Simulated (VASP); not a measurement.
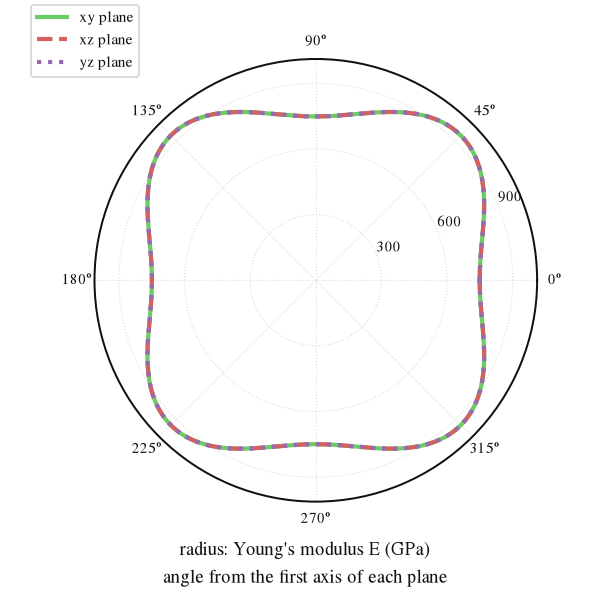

The plot gives the computed Young's modulus as a function of direction in the xy, xz and yz planes.

How it was computed, with VASP 6.6.1: plane-wave DFT, no spin polarisation; elastic constants in Voigt order on the axes of the given cell. Level: LDA.

> For which of these solids was it computed?
A. BN, F-43m (No. 216), 5.7 Å³/atom
B. W, Im-3m (No. 229), 15.5 Å³/atom
C. BAs, F-43m (No. 216), 13.3 Å³/atom

A, BN: E along x, y, z: 749, 749, 749 GPa. The others give: W, E along x, y, z: 386, 386, 386 GPa; BAs, E along x, y, z: 256, 256, 256 GPa.

Run times: 3 timed runs behind this took 4.8 to 14 min of wall time each, on one MPI rank of various AMD EPYC and Intel Xeon processors. The hosts were shared with other jobs, which can slow a run.
